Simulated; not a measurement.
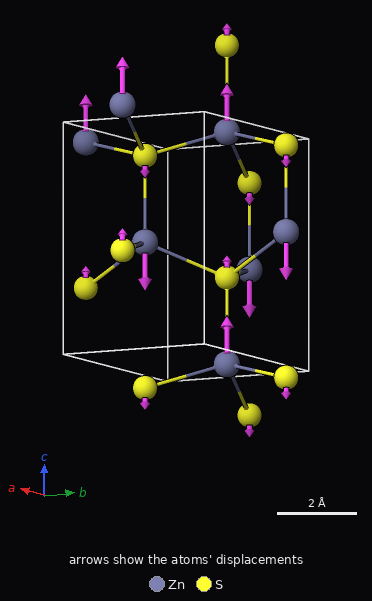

Normal modes of crystalline ZnS relaxed at 5 GPa, space group P6₃mc (No. 186), at the zone centre. The optical levels lie at 62 (×2), 205, 307, 309 (×2), 317 (×2), 365 cm⁻¹. One mode is drawn. Displacements are drawn as pink arrows; their common scale and sign are arbitrary. The picture is a ball-and-stick view of the cell of the calculation, seen from a free direction.

Computed with an electronic-structure code, DFT PBEsol, scalar-relativistic, plane waves, PAW. Settings: plane-wave cutoff 420 eV; k-point mesh 12 × 12 × 6; occupations fixed; target pressure 5 GPa; no spin polarisation.

Frequencies are those without the non-analytic (LO–TO) term.

> Which of these frequencies is the drawn mode's?

The level at 205 cm⁻¹. This is the B₁ mode, optical level 2 of 6, counted from below, silent by symmetry (neither infrared- nor Raman-active). All motion is along c; atoms of one kind move against one another, with no net shift of any sublattice; the kinetic energy is shared as Zn 95 %, S 5 %.

Timing: a run of the PBEsol phonon calculation behind this took 6.4 min of wall time on one thread of Arm Neoverse V2, with a peak memory of 1.8 GiB. The host was shared with other jobs. The program was a development build.
